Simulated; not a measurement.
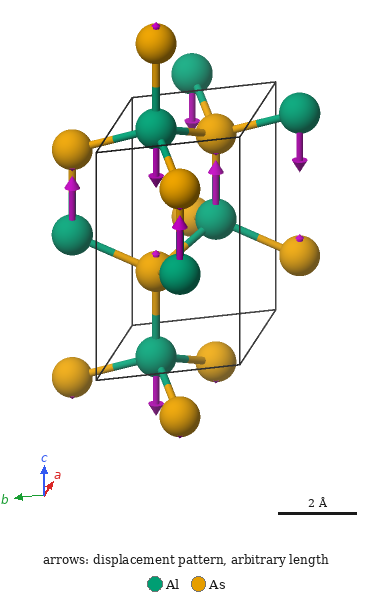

Lattice vibrations of solid AlAs relaxed at 11 GPa, space group P6₃mc (No. 186), at the zone centre. The optical levels lie at 51 (×2), 226, 392 (×2), 395, 397 (×2), 405 cm⁻¹. One mode is drawn. The purple arrows give the relative displacements of the atoms. The picture is a ball-and-stick view of the cell of the calculation, seen from a free direction.

Method: DFT PBE, scalar-relativistic, plane waves, PAW. Set-up: plane-wave cutoff 420 eV; k-point mesh 12 × 12 × 4; occupations fixed; target pressure 11 GPa; no spin polarisation.

Frequencies are those without the non-analytic (LO–TO) term.

Q: Which of these frequencies is the drawn mode's?

A: The level at 405 cm⁻¹. This is the B₁ mode, the highest optical level, silent by symmetry (neither infrared- nor Raman-active). All motion is along c; atoms of one kind move against one another, with no net shift of any sublattice; it stretches short Al–As bonds (2.38 Å); the kinetic energy is shared as Al 94 %, As 6 %.

Timing: the PBE phonon run behind this took 6.1 min (wall time) on one thread of Arm Neoverse V1, with a peak memory of 1.5 GiB. The command was `dft run input.yaml --threads 1 --pin off --max-ram 3072MiB --backend cpu --events-out ev --progress --plain --runs-dir out`. The host was shared, and the program was a development build.
